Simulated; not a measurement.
Start from this file.

```cif
data_structure
_symmetry_space_group_name_H-M 'P 1'
_symmetry_Int_Tables_number 1
_cell_length_a 4.1300
_cell_length_b 4.1300
_cell_length_c 11.4092
_cell_angle_alpha 93.865
_cell_angle_beta 93.865
_cell_angle_gamma 89.205
_cell_volume 193.71
loop_
_atom_site_label
_atom_site_type_symbol
_atom_site_fract_x
_atom_site_fract_y
_atom_site_fract_z
_atom_site_occupancy
Pb1 Pb 0.77560 0.77560 0.63638 1
Pb2 Pb 0.22440 0.22440 0.36362 1
S1 S 0.26840 0.26840 0.59860 1
S2 S 0.73160 0.73160 0.40140 1
```

Q: Say what kind of structure these coordinates give.

A: Chemical formula PbS. Cell content 2 Pb, 2 S; Z = 2. Each Pb has five S in a distorted square pyramidal arrangement at 2.67 to 2.97 Å. About every S there are five Pb in a distorted square pyramidal arrangement at 2.67 to 2.97 Å. The contacts within bonding distance build PbS layers parallel to (001).

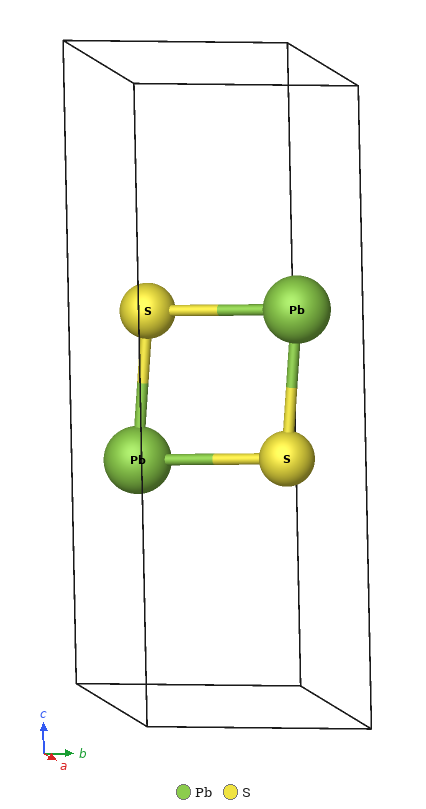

We look at a ball-and-stick model of the crystal slightly off an axis. The parallelepiped is the simulation cell. Colours: lead green, sulfur yellow.

The starting point was a structure as deposited in the Crystallography Open Database. The cell was then strained or its atoms displaced on purpose. It went into a calculation with the program.

Timing: the run behind this (4 atoms in its input) needed 9.7 s (wall time) on one thread of Intel Xeon Platinum 8488C (Sapphire Rapids), with a peak memory of 0.58 GiB. Launch command: `dft run input.yaml --threads 1 --pin off --max-ram 4096MiB --backend cpu --events-out ev --progress --plain --runs-dir out`. The host was shared, so the time is rough. The program was a development build.
